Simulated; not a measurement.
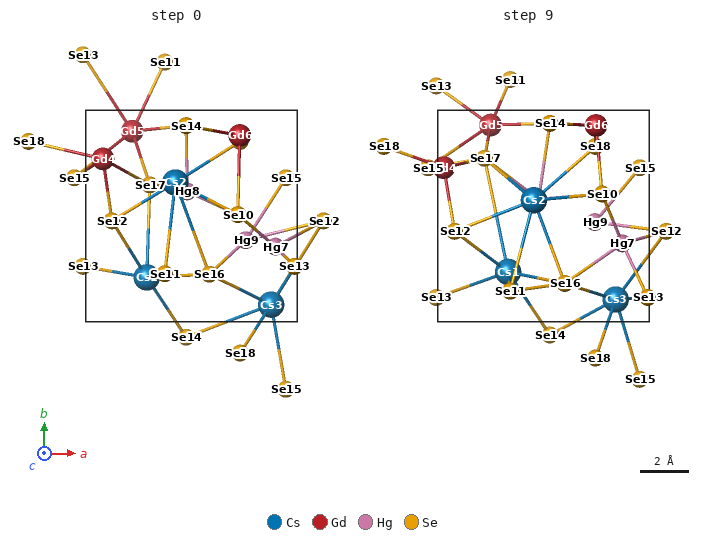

The structure of an amorphous cell of composition CsGdHgSe₃ (coarse preliminary run) before (left) and after (right) a relaxation, at one scale.

A ball-and-stick model of the cell of the calculation, seen along the c axis.

Level of theory: DFT PBE, scalar-relativistic, plane waves, PAW.

Input file:
```yaml
crystal:
  lattice:
    - [8.8299986578, 0.0, 0.0]
    - [0.0, 8.8299986578, 0.0]
    - [0.0, 0.0, 8.8299986578]
  atoms:
    - { symbol: Cs, position: [0.2884009543, 0.209586765, 0.4421007952] }
    - { symbol: Cs, position: [0.423543514, 0.658251941, 0.7622652908] }
    - { symbol: Cs, position: [0.8763827856, 0.0808982635, 0.4359948956] }
    - { symbol: Gd, position: [0.0816294464, 0.7695859011, 0.7283512702], spin: 7.58 }
    - { symbol: Gd, position: [0.2197158393, 0.9005009604, 0.1031974136], spin: 7.58 }
    - { symbol: Gd, position: [0.7278754255, 0.8803033875, 0.9717929845], spin: 7.58 }
    - { symbol: Hg, position: [0.8967738651, 0.3551707508, 0.9186706664] }
    - { symbol: Hg, position: [0.4794893348, 0.6159097535, 0.1973603598] }
    - { symbol: Hg, position: [0.7563867471, 0.3855814424, 0.57399832] }
    - { symbol: Se, position: [0.7186055239, 0.5065109, 0.1049806898] }
    - { symbol: Se, position: [0.3735323494, 0.2271422449, 0.9733395888] }
    - { symbol: Se, position: [0.1238125996, 0.4768167316, 0.6656420524] }
    - { symbol: Se, position: [0.9863429475, 0.2617103137, 0.1415689108] }
    - { symbol: Se, position: [0.4745001039, 0.9270696158, 0.2421751744] }
    - { symbol: Se, position: [0.9455963023, 0.6807836594, 0.4107843841] }
    - { symbol: Se, position: [0.5841468538, 0.224779704, 0.6897095591] }
    - { symbol: Se, position: [0.3027189355, 0.6467516097, 0.3836259563] }
    - { symbol: Se, position: [0.7293392378, 0.8521304027, 0.6619353962] }
basis:
  ecutwfc: 420
kpoints:
  mp_grid: { grid: [1, 1, 1] }
hamiltonian:
  xc: pbe
scf:
  occupations: { method: gaussian, width: 0.1 }
  lower_state_search: "off"
  convergence: { dr2_threshold: 0.0001 }
output:
  forces: true
  stress: false
  eigenvalues: true
  populations: true
  hubbard: { sites: [{ species: Gd, l: f }] }
magnetization:
  spin_polarized: true
relax:
  adjacent_minimum: "off"
  f_tol: 0.3
  max_steps: 10
```

Run as
```bash
dft run input.yaml --threads 8 --pin off --max-ram 14336MiB --backend cpu --events-out ev --progress --plain --runs-dir out
```

> Summarise the run.

The relaxation stopped without meeting its thresholds, so the last structure isn't shown to be converged. It used up its limit of 10 steps. Se13 moves most: 1.40 Å along [0 −3 −1]. By element the largest moves are Se 1.40 Å, Hg 0.83 Å, Gd 0.82 Å, Cs 0.82 Å. The cell stays as it was. Near-neighbour distances that change, for instance: Gd6–Se13 4.336 → 2.807 Å, Se10–Se13 3.220 → 4.727 Å, Hg9–Se16 2.318 → 3.726 Å, Hg8–Se17 2.284 → 3.327 Å. New near contacts form, among them: Gd6–Se13 (4.34 → 2.81 Å), Gd6–Se16 (4.13 → 3.11 Å), Se11–Se16 (3.12 → 2.42 Å), Se15–Se17 (3.18 → 2.41 Å). Near contacts open, among them: Hg9–Se16 (2.32 → 3.73 Å). Bond angles that change, for instance: Se13–Cs3–Se16 122.7° → 163.6°, Se16–Cs2–Se17 86.0° → 126.0°, Hg7–Se10–Hg8 156.4° → 116.6°. Over 9 geometry steps the energy falls by 693 meV per atom. Largest force component: 3.6 eV/Å at the start, 0.36 eV/Å at the end.

The PBE relaxation behind this (18 atoms in its input) lasted 68 s of wall time on 8 threads of Arm Neoverse V2, with a peak memory of 1.2 GiB. The host was shared with other jobs. The program was a development build.
